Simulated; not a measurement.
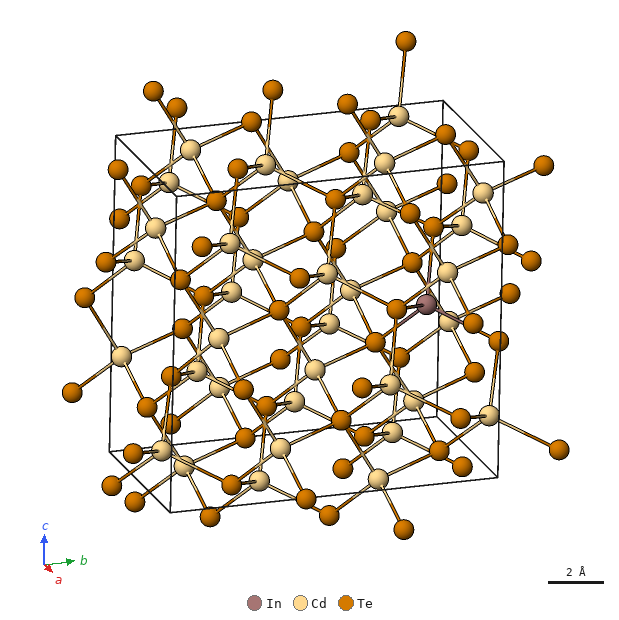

Ball-and-stick drawing of the structure, looking slightly off an axis. The wireframe shows the simulation cell. Some neighbours outside the box are added. Cell: a = 12.093 Å, b = 12.093 Å, c = 12.093 Å, α = 84.11°, β = 84.11°, γ = 84.11°.

Notes on the structure:

- Chemical formula Cd$_{23}$InTe$_{24}$.
- Space group: R3 (No. 146). Lattice: rhombohedral (trigonal R).
- Cell content: 23 Cd, 1 In, 24 Te, that is 1 formula unit.
- Each In atom has four Te in a tetrahedral arrangement at about 3.0 Å around it. The Cd atoms are each bonded to four Te in a tetrahedral arrangement at about 2.9 Å.
- With all contacts inside bonding distance counted, the coordination numbers are Te 4.
- The bonds build a three-dimensional framework.

The initial geometry was a structure listed in the Materials Project, repeated into a supercell with a point defect put in. The atoms were relaxed in a fixed cell with the program, DFT PBE, scalar-relativistic, plane waves, PAW.

The PBE relaxation behind this (48 atoms in its input) took 13 min of wall time on 4 threads of Intel Xeon Platinum 8488C (Sapphire Rapids), with a peak memory of 7.7 GiB. The host was shared, and the program was a development build.
